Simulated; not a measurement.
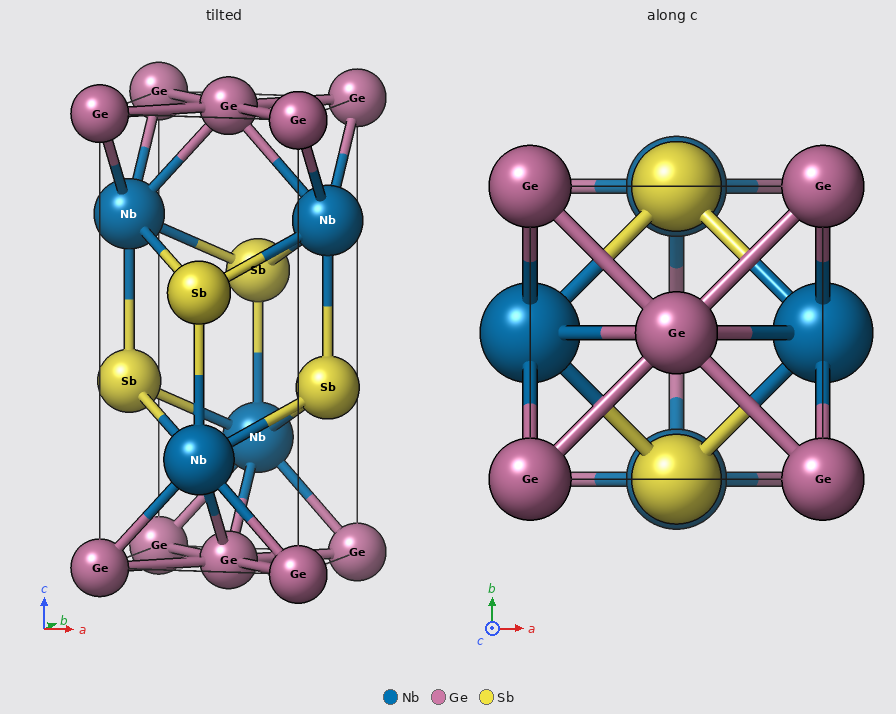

This ball-and-stick model is shown slightly off an axis and along the c axis. The edges of the conventional unit cell are marked. Cell: a = 3.73 Å, b = 3.73 Å, c = 8.24 Å, α = 90.00°, β = 90.00°, γ = 90.00°.

Starting structure: a structure listed in the Materials Project. Earlier steps of the study may have refined or changed the cell and positions. It went into a calculation with the program.

Question: State composition, symmetry and coordination.

Answer: Its composition is NbGeSb. The structure has P4/nmm (No. 129) symmetry and a primitive tetragonal lattice. The prototype is PbFCl type. One cell contains 2 Nb, 2 Ge, 2 Sb, 6 atoms in all. The neighbours of Nb are five Sb and four Ge (about 2.9 to 3.0 Å to Sb, 2.8 Å to Ge). The neighbours of Ge are four Nb and four Ge (about 2.8 Å to Nb, 2.6 Å to Ge). Sb is linked to five Nb at about 2.9 to 3.0 Å. The bonds build a three-dimensional framework.

Level of theory and settings: DFT r2SCAN, scalar-relativistic, plane waves, PAW, a 500 eV plane-wave basis, k-point mesh 10×10×6, Gaussian smearing of 0.1 eV, no spin polarisation.

Question: Classify it as metallic or gapped, with the value.

Answer: No gap: in this calculation bands cross the Fermi level.

Question: What net charge does each kind of atom have (Bader)?

Answer: Nb +0.97 e; Ge -0.44 e; Sb -0.53 e.

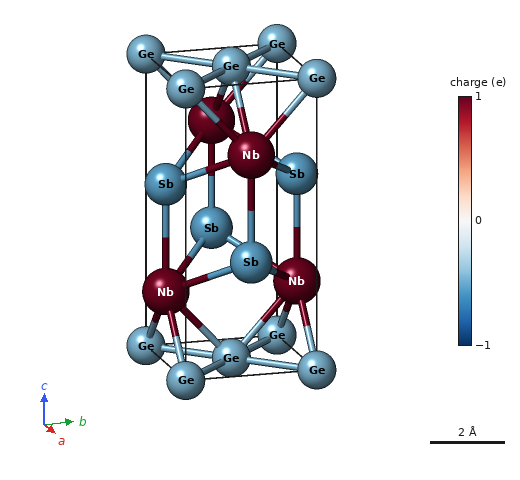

The atoms coloured by those charges. The run's cell of 6 atoms is drawn.

Question: Do the forces and the stress vanish for this geometry?

Answer: Yes. All forces vanish to within 0.01 eV/Å. The pressure is 0.0 GPa, close to zero.

Run time: the r2SCAN single point behind this (6 atoms in its input) needed 3.3 min of wall time on one thread (processor not recorded). The program was a development build.
